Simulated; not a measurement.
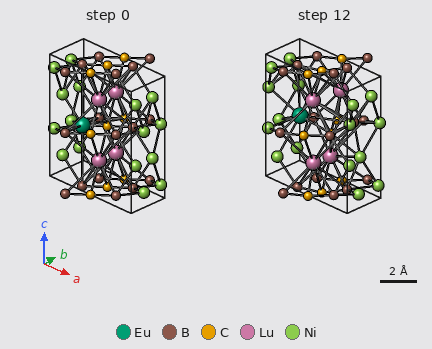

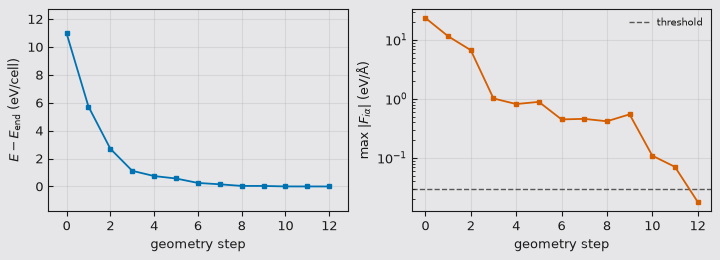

First and last geometry of a relaxation of a defect cell of composition EuLu$_{4}$Ni$_{8}$B$_{7}$C$_{4}$, with the history of the run. Style: ball-and-stick. Shown: the cell of the calculation (origin shifted), slightly off an axis.

Atoms near the defect were shaken at random by about 0.03 Å in each direction, so part of the fall in energy undoes that.

These are results of DFT PBE, scalar-relativistic, plane waves, PAW, not measurements. (plane-wave cutoff 420 eV; k-point mesh 4 × 3 × 3; occupations gaussian; smearing width 0.05 eV; mesh shifted by (0.5, 0, 0); collinear spin; atoms relaxed in a fixed cell; force threshold 0.03 eV/Å; at most 40 steps)

**What do the curves and the structures tell?**

It converged. After 12 geometry steps the energy has fallen by 10.983 eV per cell of the calculation. Largest force component: 24 eV/Å at the start, 0.018 eV/Å at the end. The largest move is that of a C atom, 0.73 Å along [3 −1 −1]. By element the largest moves are C 0.73 Å, Ni 0.70 Å, Eu 0.67 Å, Lu 0.52 Å, B 0.42 Å. The cell stays as it was. Near-neighbour distances that change, for instance: C–Eu 4.506 → 3.458 Å, C–Ni 3.165 → 2.175 Å, C–Eu 1.478 → 2.378 Å, Eu–Lu 2.882 → 3.621 Å. New near contacts form, among them: Lu–Ni (3.16 → 2.51 Å). Among the angles between lasting bonds that change: Eu–C–B 177.3° → 114.6°, B–C–Lu 90.4° → 141.2°, B–C–Lu 89.5° → 55.4°. The run took 23 min on 8 threads of Arm Neoverse V1 (shared host), peak memory 2.9 GiB.

```tsv
step	E − E(0), meV/atom	largest force component, eV/Å
0	0.00	23.5124
1	-218.88	11.5158
2	-344.93	6.6854
3	-410.85	1.0162
4	-426.53	0.8160
5	-433.82	0.8891
6	-447.09	0.4481
7	-451.17	0.4579
8	-456.00	0.4168
9	-456.11	0.5461
10	-457.51	0.1089
11	-457.58	0.0703
12	-457.63	0.0180
```

Limits of the set-up: the periodic images lie only 5.8 Å apart, so the values are limited by the cell's size; 4f states are treated without a Hubbard U.
